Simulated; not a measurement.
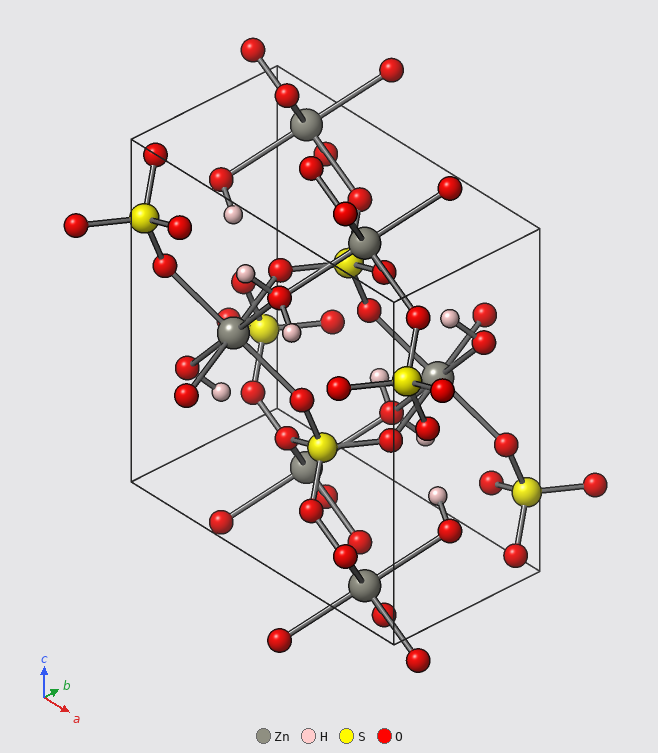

The figure gives a ball-and-stick picture of the atoms, viewed slightly off an axis. Lines trace the edges of the conventional unit cell. Some atoms of the next cells are drawn as well.

Cell parameters: a = 6.822 Å, b = 7.712 Å, c = 7.496 Å, α = 90.00°, β = 116.11°, γ = 90.00°.

Connected in the drawing: H–O up to 1.27 Å, O–S up to 1.98 Å, O–Zn up to 2.44 Å (cut-off distances).

The composition is ZnH₂SO₅.

Which of the Bravais lattices applies?

Base-centred monoclinic.

What surrounds each H atom?

One O at about 1.0 Å.

To which atoms is each Zn bonded?

Six O in an octahedral arrangement at about 2.1 to 2.2 Å.

What is the topology of the bonding, in broad terms?

The bonds build a three-dimensional framework.

Starting structure: a structure listed in the Materials Project. Earlier steps of the study, as a rule a relaxation of our own, may have changed the cell and positions, so they can lie some per cent off the listed ones. It was the input of a calculation with the program.

Timing: the r2SCAN single point behind this (18 atoms in its input) took 4 s of wall time on one NVIDIA H100 GPU, with 4 threads of AMD EPYC 7R13 (Zen 3). The host was shared with other jobs. The program was a development build.
